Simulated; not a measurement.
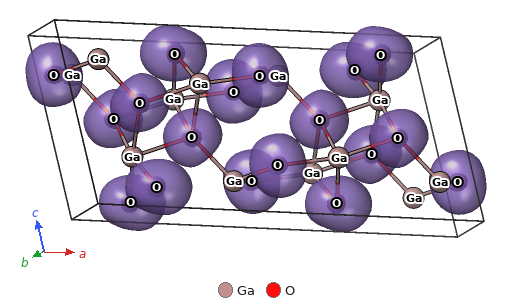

The picture shows: Ga$_{2}$O$_{3}$. Isosurface of the electron localisation function at 0.6 (purple), seen at an oblique angle. Core shells and regions of very low density are left out. Sticks mark near contacts.

Space group C2/m.

These are results of DFT LDA, scalar-relativistic, plane waves, PAW, not measurements.

```xyz
20
Lattice="12.1250 0.0000 0.0080 0.0000 3.0180 0.0000 -1.3722 0.0000 5.5859" Properties=species:S:1:pos:R:3 pbc="T T T"
Ga    0.0090    0.0000    4.4422
Ga    6.0715    1.5090    4.4463
Ga    4.6813    1.5090    1.1477
Ga   10.7438    0.0000    1.1517
Ga    1.4952    1.5090    1.7568
Ga    7.5577    0.0000    1.7608
Ga    3.1951    0.0000    3.8332
Ga    9.2576    1.5090    3.8372
O     1.8585    0.0000    0.6128
O     7.9210    1.5090    0.6168
O     2.8318    1.5090    4.9772
O     8.8943    0.0000    4.9812
O     1.3269    0.0000    3.1417
O     7.3894    1.5090    3.1457
O     3.3634    1.5090    2.4482
O     9.4259    0.0000    2.4522
O     5.6675    0.0000    1.4324
O    11.7300    1.5090    1.4364
O    -0.9772    1.5090    4.1575
O     5.0853    0.0000    4.1615
```

### Describe the localisation domains.

The ELF exceeds this value in twelve regions wrapped around O (the valence shell of each), counted in one cell of 20 atoms. Any copies at cell faces, edges or corners count once.

Values along some short contacts:
Ga–O (1.82 Å): the ELF peaks at about 0.80 in the valence shell of O, 0.6 Å from its nucleus, and is about 0.40 at the midpoint. Ga–O (1.92 Å): the ELF peaks at about 0.85 in the valence shell of O, 0.6 Å from its nucleus, and is about 0.35 at the midpoint.

### Does the calculation make it a metal, or give it a gap?

It is gapped, with a Kohn–Sham gap of 2.5 eV on the k-point mesh (the band edges may lie off the mesh, which would make the gap smaller).

Timing: the LDA cell relaxation behind this (10 atoms in its input) took 13 s of wall time on 8 threads of Intel Xeon Platinum 8488C (Sapphire Rapids), with a peak memory of 0.63 GiB. Launch command: `dft run input.yaml --threads 8 --pin off --max-ram 24576MiB --backend cpu --events-out ev --progress --plain --runs-dir out`. The host was shared, so the time is rough. The program was a development build.
